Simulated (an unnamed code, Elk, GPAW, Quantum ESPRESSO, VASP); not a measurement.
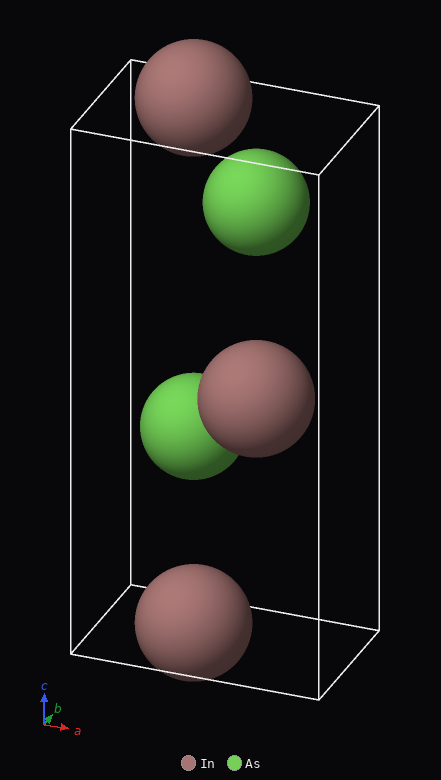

InAs, wurtzite, space group P6₃mc (No. 186), a = 4.311 Å, b = 4.311 Å, c = 7.089 Å, α = 90.00°, β = 90.00°, γ = 120.00° (28.53 Å³/atom). Crystal structure, spheres-only style, seen slightly off an axis. The frame is the conventional unit cell; atoms at its boundary are shown with their periodic copies. The cell is a structure listed in the Materials Project. Other forms of this composition are known.

The cell was scaled uniformly, at fixed shape and fractional positions, in six programs or potential sets. Alike in all runs: functional PBE; k mesh 7 × 7 × 4 on the run's cell of 4 atoms; occupations fermi-dirac, width 0.05 eV; no spin polarisation; no spin-orbit coupling.

Energies from unnamed-code LAPW (all-electron):

```tsv
volume (Å³/atom)	E − E(lowest point) (meV/atom)
26.817	48.03
27.387	29.24
27.958	15.53
28.529	6.40
29.099	1.36
29.670	0.00
30.240	1.92
```

### What equilibrium volume and bulk modulus do these points give?

V0 = 29.61 Å³/atom, B0 = 48.5 GPa and B0′ = 4.6. V0 lies 3.8 % above the volume of the cell as given.

The same fit in all programs:

| program | V0 (Å³/atom) | B0 (GPa) | B0′ |
| --- | --- | --- | --- |
| unnamed-code LAPW (all-electron) | 29.61 | 48.5 | 4.6 |
| GPAW (PAW data 1.2.1) | 29.49 | 49.1 | 4.7 |
| VASP (PBE potentials, release 64 In_d, As) | 29.65 | 48.4 | 4.7 |
| unnamed code (unnamed-code PAW soft_1) | ? | ? | ? |
| Elk (all-electron) | 29.62 | 48.2 | 4.8 |
| Quantum ESPRESSO (SSSP 1.3 efficiency) | 29.67 | 48.7 | 4.7 |

### What does the unnamed code (unnamed-code PAW soft_1) give?

V0 = 29.61 Å³/atom, B0 = 48.5 GPa and B0′ = 4.6. The other rows span 29.49 to 29.67 Å³/atom and 48.2 to 49.1 GPa.

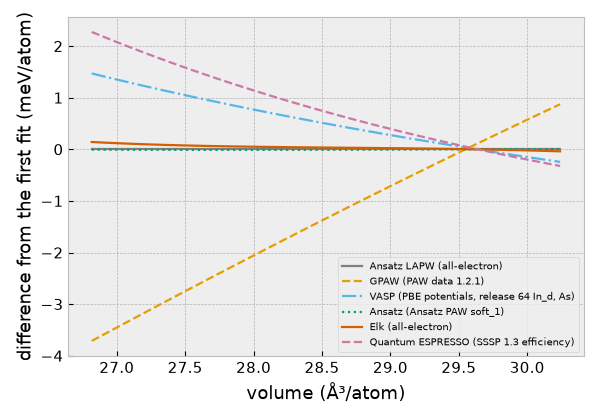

Each fitted curve, counted from its own minimum, less that of unnamed-code LAPW (all-electron). With one functional throughout, the spread comes from potentials, basis sets and numerical settings; B0′ is uncertain by a few tenths over so narrow a range.

Caveat: the cell was scaled at fixed shape and fractional positions, which overstates the stiffness of a crystal with free parameters, most of all of layers and chains.

Wall times with 4 atoms in the input: PBE equation of state in the unnamed code (2 runs), 41 s to 6.4 min each on 1 to 2 threads. The hosts were shared, and the unnamed code was a development build. Quantum ESPRESSO was version 7.5.
